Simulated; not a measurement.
# Run report: TaN, geometry relaxation (part 2 of 2)

TaN (R-3m, 2 atoms in the cell); DFT PBEsol, scalar-relativistic, plane waves, PAW, no spin polarisation; cutoff 420 eV, 12×12×13 k-mesh, Gaussian smearing of 0.1 eV. The structure derives from an entry of the Crystallography Open Database. It belongs to a series of runs on one base structure; here: film's bulk on the substrate's plane, third vector and atoms relaxed.

Geometry of the input (Å; fractional positions):
```
3.0359  0.0000  0.0000
-1.5179  2.6291  0.0000
1.5179  0.8764  2.5845
Ta 0.0000  0.0000  0.0000
N  -0.0000  0.5000  0.5000
```

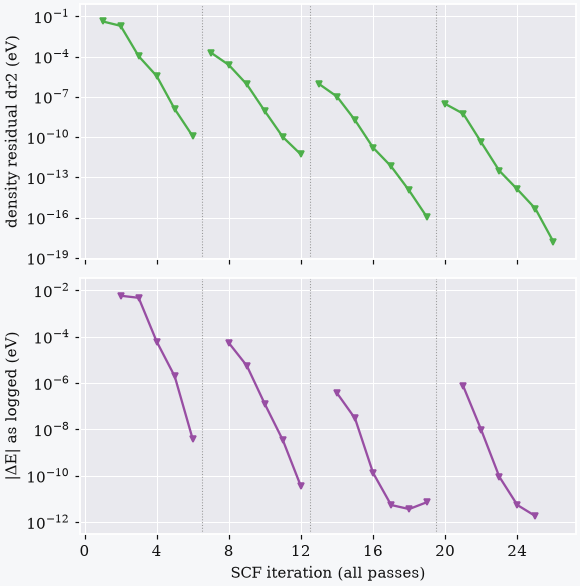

*Convergence of the self-consistent field: density residual dr2 and size of the energy change against the SCF iteration. The dotted lines part the SCF passes of the relaxation: geometry steps, rejected trials and re-solves on a re-selected basis.*

The passes take 6, 6, 7 and 7 iterations.

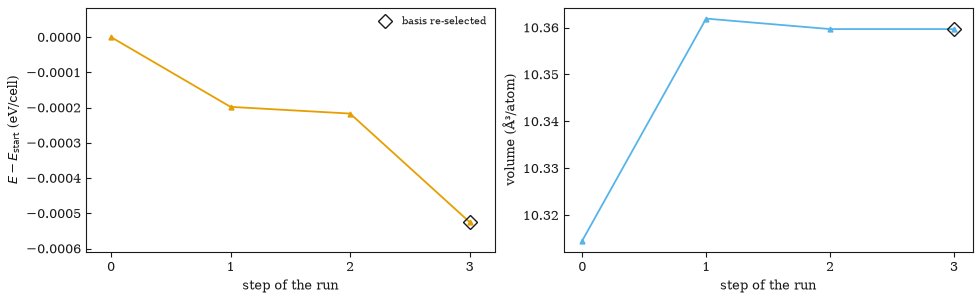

*Progress of the relaxation, step by step (the first geometry is step 0 here and step 1 in the log).*

Over 2 geometry steps the energy falls by 0.2 meV per cell of the calculation. All forces vanish by symmetry, so only the cell relaxes. The pressure goes from 5.70 to 4.08 GPa. No atom moves by more than 0.005 Å relative to the cell. Cell: a = b stay at 3.036 Å, c 3.123 → 3.132 Å (+0.3 %). Volume +0.4 %. Distances before and after: Ta1–Ta1 3.123 → 3.132 Å. The space group, which depends on the tolerance, stays R-3m (No. 166). A last SCF at the same geometry on a re-selected plane-wave basis shifts the energy by −0.3 meV per cell of the calculation. (Atoms are counted from 1 in the order of the input.)

```
basis re-selected at this cell: Δ(F+E_penalty+E_count) = -3.072e-4 eV, ΔP = +0.024 GPa vs the last step (what re-selecting the basis moved, of the pressure what is left beyond the Pulay correction that the steps carried, after the strain that the cell walked since its last selection, with what the two solves' SCF thresholds leave and, on support functions, any second-order correction that the steps lacked; it is no measure of the basis error at this ecutwfc). This SCF's stress stands 6.03e-2 GPa from its target on what of the cell is left free (relax.cell.stress_tol is 1.00e-1 GPa) and its largest allowed force component is 1.18e-30 eV/Å (relax.f_tol is 1.00e-2 eV/Å): within both
SCF converged after 7 iterations
Free energy (F): -10187.044309 eV
Harris-Foulkes:  -10187.044309 eV  (|F-HF|=0.00e0)
Internal energy: -10187.039653 eV  (E = F + TS)
E sigma→0 (E₀):  -10187.041981 eV
Entropy (-TS):   -0.004655 eV (-2.328 meV/atom)
Fermi energy:    22.102998 eV
--- Per-component energies (eV) ---
  E_band       = -36.688875
  E_kinetic    = 502.455805
  E_local      = -567.047495  (includes V_loc(G=0)·N_el)
  E_nonlocal   = 63.147419
  E_hartree    = 191.398516
  E_xc         = -278.684718
  E_vxc        = -282.717614  (∫ρ·V_xc dr)
  E_paw        = -8395.731765  (= ΣΔE_a)
  E_vpaw       = -135.324265  (= ΣTr[D̂ρ^β])
  E_aug_tail   = 0.000244  (compensation charges beyond the density's cutoff)
  E_ewald      = -1702.819404
  E_core_change = 0.241745  (= ΣΔE_core)
  E_smearing   = -0.004655  (= −TS)
  E_closure    = 0.000000  (closes the sum)
  Σ components = -10187.044309   (vs F -10187.044309, Δ=0.00e0)
--- Forces (eV/Å), atoms counted from 1 ---
  atom   1  Ta     0.00000000     0.00000000    -0.00000000
  atom   2  N      0.00000000     0.00000000    -0.00000000
  max |Σ_I F_I| component: 3.94e-30 eV/Å
--- Stress (GPa, compression-positive) ---
        6.082861      -0.011942       0.024396
       -0.011942       6.096651       0.014085
        0.024396       0.014085       0.046355
  P = ⅓ Tr σ = 4.0753 GPa (40.753 kbar)
--- Band table (eV; the first three rows and the last of 511) ---
  k-point 0: bands = ["-47.2282", "-13.5417", "-13.4289", "-13.4274", "3.1496", "18.1028", "18.3845", "18.3853", "19.4235", "20.1765", "20.1771", "22.2256", "22.2274", "23.9538", "31.3097", "46.3476", "46.7846"]
  k-point 1: bands = ["-47.2251", "-13.5957", "-13.4328", "-13.4313", "3.2947", "17.2671", "17.8925", "17.8933", "19.9532", "20.4261", "20.4265", "22.7748", "22.7768", "24.3148", "31.6806", "43.8955", "45.4647"]
  k-point 2: bands = ["-47.2167", "-13.7421", "-13.4436", "-13.4421", "3.7069", "15.8964", "16.9903", "16.9914", "20.5895", "20.9397", "20.9397", "24.0576", "24.0602", "25.2294", "32.6778", "41.1312", "43.0610"]
  k-point 510: bands = ["-47.1580", "-14.4221", "-13.6105", "-13.5516", "6.3625", "11.6062", "14.0806", "14.5551", "23.2215", "24.6255", "24.7271", "26.1205", "29.8590", "30.1332", "33.6808", "34.4948", "34.7158"]
--- Relaxed structure (3 steps of the walk, 3 accepted, 1 SCFs on fresh bases) ---
  F+E_penalty+E_count = -10187.04430858 eV   max|allowed force component| = 1.183e-30 eV/Å   (the final SCF, on the basis selected at the relaxed cell)
  cell:  # Å, volume = 20.7193 Å³
    - [3.035871701732402, -1.3622065613422144e-8, -0.00037809226469295116]
    - [-1.5179358626132538, 2.6291420367347795, -1.957706791345437e-11]
    - [1.5176139639730855, 0.8761948306258819, 2.595592060351526]
  atoms:
    - { symbol: Ta, position: [-6.985994143345031e-36, -3.4929970717300454e-36, 1.0478991215190132e-35] }
    - { symbol: N, position: [0.0, 0.49999999999999994, 0.5] }
```

Trajectory as extended XYZ (Å, eV, eV/Å), 4 frames, from step=1 to step=4
```
2
Lattice="3.0359 0.0000 0.0000 -1.5179 2.6291 0.0000 1.5179 0.8764 2.5845" Properties=species:S:1:pos:R:3:forces:R:3 step=1 energy=-10187.04378 pressure_GPa=5.70
Ta    0.0000    0.0000    0.0000    0.0000   0.0000   0.0000
N     0.0000    1.7528    1.2923    0.0000   0.0000   0.0000
2
Lattice="3.0359 0.0000 -0.0008 -1.5179 2.6291 0.0000 1.5172 0.8760 2.5959" Properties=species:S:1:pos:R:3:forces:R:3 step=2 energy=-10187.04398 pressure_GPa=3.97
Ta    0.0000    0.0000    0.0000    0.0000   0.0000   0.0000
N    -0.0003    1.7526    1.2979    0.0000   0.0000   0.0000
2
Lattice="3.0359 0.0000 -0.0004 -1.5179 2.6291 0.0000 1.5176 0.8762 2.5956" Properties=species:S:1:pos:R:3:forces:R:3 step=3 energy=-10187.04400 pressure_GPa=4.05
Ta    0.0000    0.0000    0.0000    0.0000   0.0000   0.0000
N    -0.0002    1.7527    1.2978    0.0000   0.0000   0.0000
2
Lattice="3.0359 0.0000 -0.0004 -1.5179 2.6291 0.0000 1.5176 0.8762 2.5956" Properties=species:S:1:pos:R:3:forces:R:3 step=4 energy=-10187.04431 pressure_GPa=4.08
Ta    0.0000    0.0000    0.0000    0.0000   0.0000   0.0000
N    -0.0002    1.7527    1.2978    0.0000   0.0000   0.0000
```

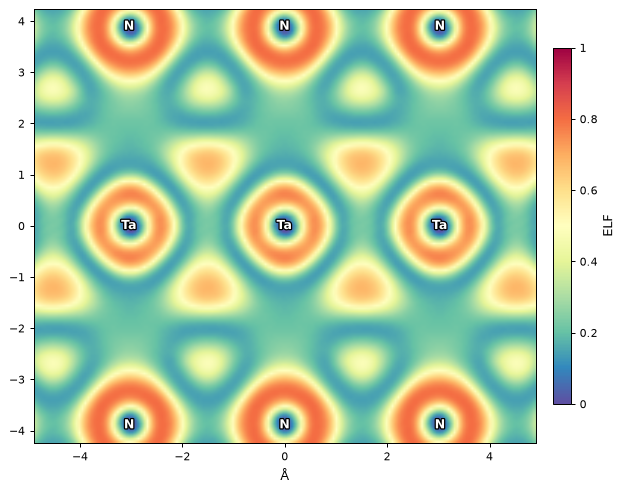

*ELF on the (010) plane of the conventional cell.*

Ta–Ta (3.04 Å): the ELF is about 0.25 at the midpoint; no shared electron pair. The strong features right at Ta lie inside the PAW spheres (semicore, d or f shells) and say nothing about bonding. The fields are those of the smooth PAW valence density.

Summary

```json
{"quantity": "outcome", "value": "converged"}
{"quantity": "space group (tolerance 0.01 Å)", "value": "R-3m (166)"}
{"quantity": "electrons treated", "value": "18"}
{"quantity": "free energy", "value": "−10187.0443 eV"}
{"quantity": "Fermi energy", "value": "22.103 eV"}
{"quantity": "gap on the k-point mesh", "value": "none (metallic)"}
{"quantity": "pressure", "value": "4.08 GPa"}
{"quantity": "final volume", "value": "20.72 Å³"}
{"quantity": "largest force (length of the vector) at the end", "value": "under 0.001 eV/Å"}
{"quantity": "final cell", "value": "a = 3.036 Å, b = 3.036 Å, c = 3.132 Å, α = 90.00°, β = 61.02°, γ = 120.00°"}
{"quantity": "wall time", "value": "24 s (CPU time 46 s)"}
{"quantity": "peak memory", "value": "0.53 GiB"}
```

Notes

The program warns: the k-point mesh lowers the symmetry that the run can use. Spin–orbit coupling is left out, which matters for Ta.

Hardware: 2 threads of AMD EPYC 7R43 (Zen 3). The host was shared, and the program was a development build.
